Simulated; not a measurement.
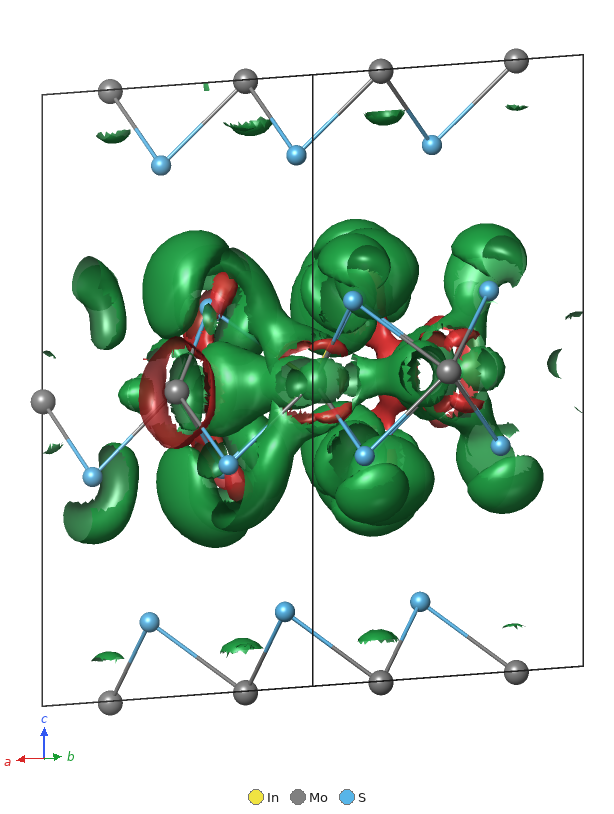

In on a molybdenum site in MoS2 (48-site supercell, charge −1 at the neutral defect's positions). Change of density from the neutral defect, for each electron added, positive where density is gained: green surfaces at +0.003 and red ones at −0.003 1/Å³, in the supercell (defect at the centre) seen along [110] (the regions close to the nuclei are left out). Cores are masked to 0.9 Å (In), 1.0 Å (Mo) and 0.7 Å (S).

Host space group R3m; k mesh 2×1×1, Gaussian smearing of 0.05 eV; spin-polarised; the charge is compensated by a uniform background, with no correction for the cell's size. Periodic copies of the defect are only 6.3 Å apart, so its states may overlap. The defect started at one place with small seeded moments; other sites and spin states weren't tried.

The calculation used DFT PBE, scalar-relativistic, plane waves, PAW.

Core electrons are frozen (PAW), so the fields are smoothed inside the atomic spheres.

Q: Where does the charge come from or go?

A: The map is the change of the whole density, so it holds the host's screening as well as the carrier: about 30 % of it stands above the even share that like atoms far from the site hold, and about 30 % lies on the seven atoms within 2.6 Å of the site, out of 48. The largest shares are on four S atoms 2.5 Å from the site (20 % together). Shares are sums over atomic cells sized by the Bader volumes. The moment goes from 1.0 to 0.9 μB. The charged cell has no gap at its Fermi level and the moment changes by less than the charge: the charge is exchanged largely with partly filled bands or levels, so in this small cell it isn't a clean charge state of the defect, whatever the isolated defect does.

Run times: 5.1 min (charged defect), 12 s (perfect supercell) and 4.5 min (neutral defect), on 4 threads of Arm Neoverse N1, on a shared host.
